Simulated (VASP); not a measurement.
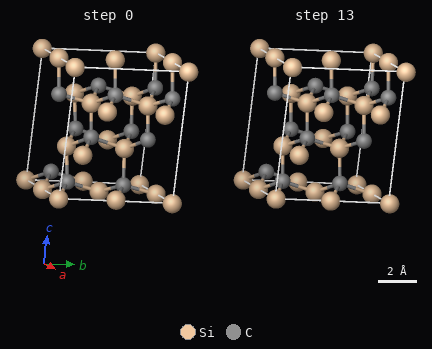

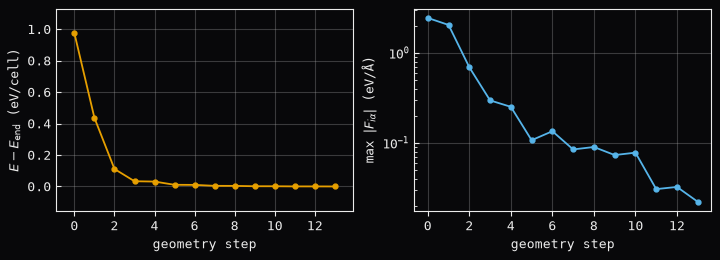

First and last geometry of a relaxation of a defect cell of composition Si$_{12}$C$_{11}$, with the history of the run. Style: ball-and-stick. Shown: the cell of the calculation, reduced to other axes, slightly off an axis. Lengths and directions refer to the drawn axes.

The run lets the atoms move in a fixed cell, from a rattled start.

The calculation used Kohn-Sham DFT of a periodic cell, PBEsol, VASP PAW PBE potentials, recommended (VASP).

Input file:
```
SYSTEM = Si12C11
ALGO = Normal
EDIFF = 1E-5
EDIFFG = -0.03
ENCUT = 450
GGA = PS
IBRION = 2
ISIF = 2
ISMEAR = 0
ISPIN = 2
ISYM = 0
KPAR = 4
LASPH = .True.
LCHARG = .False.
LORBIT = 11
LREAL = Auto
LWAVE = .False.
MAGMOM = 0.25 0.25 0.25 0 0.25 0 0 0 0 0 0 0 0 0 0 0 0 0 0 0 0 0 0
NELECT = 91.0
NELM = 120
NSW = 60
NUPDOWN = 1
PREC = Accurate
SIGMA = 0.03
```

Run as
```bash
cat potpaw_PBE.64/Si/POTCAR potpaw_PBE.64/C/POTCAR > POTCAR
mpirun -np 4 vasp_std > vasp.out
```

> Read the history and describe the run.

It converged. After 13 geometry steps the energy has fallen by 0.974 eV per cell of the calculation. The largest force component goes from 2.4 to 0.022 eV/Å. The largest move is that of a Si atom, 0.11 Å along [−1 −3 −2]. By element the largest moves are Si 0.11 Å, C 0.10 Å. The cell doesn't change. Some distances before and after: C–Si 1.992 → 1.883 Å, C–Si 1.973 → 1.873 Å, C–Si 1.809 → 1.903 Å, C–Si 1.953 → 1.880 Å. Among the angles between lasting bonds that change: Si–C–Si 112.6° → 104.1°, Si–C–Si 111.4° → 104.2°, Si–C–Si 110.4° → 104.0°.

Limits of the set-up: the periodic images lie only 6.2 Å apart, so the values are limited by the cell's size.

Cost: the PBEsol relaxation behind this (23 atoms in its input) took 12 min of wall time on 4 MPI ranks of AMD EPYC 9R45 (Zen 5). The host was shared with other jobs, which can slow a run.
